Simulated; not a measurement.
System: CsCl-type TlCl, space group Pm-3m (No. 221), 2 atoms in the cell, relaxed with r2SCAN+rVV10.

```xyz
2
Lattice="3.7936 0.0000 0.0000 0.0000 3.7936 0.0000 0.0000 0.0000 3.7936" Properties=species:S:1:pos:R:3 pbc="T T T"
Tl    0.0000    0.0000    0.0000
Cl    1.8968    1.8968    1.8968
```

PBE, built-in PAW set, no spin polarisation, no spin-orbit coupling, 6×6×6 k mesh, 420 eV cutoff, Fermi-Dirac smearing of 0.02 eV.

What will the density of states look like?

There is a gap; over the k points computed it is 1.99 eV (direct to within 0.02 eV). Within the window shown, the tallest peak of the filled states lies 1.6 eV under the valence-band top, at about 3.4 states per eV and cell.

Spin-orbit coupling is left out, which matters for Tl.

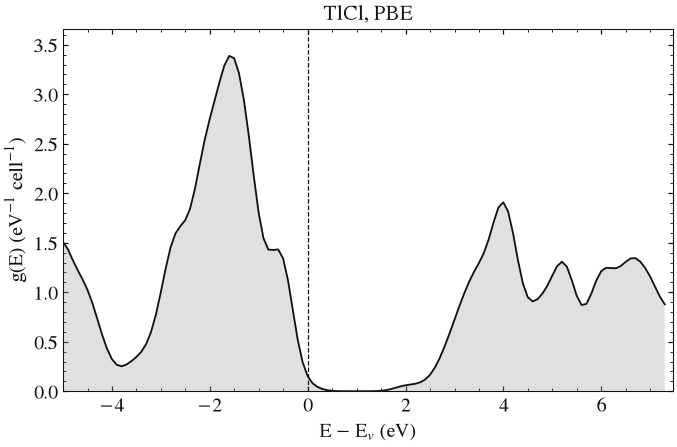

Density of states. Energies are counted from the top of the valence band. The DOS curve is built from the levels of the k mesh with Gaussians 0.55 eV wide, which also blur the band edges; ripples of that width can come from the mesh.

Cost: the PBE band structure behind this (2 atoms in its input) took 0.9 s of wall time on 2 threads (processor not recorded). Launch command: `dft run input.yaml --threads 2 --pin off --max-ram 2211MiB --backend cpu --events-out ev --progress --plain --runs-dir out`. The program was a development build.
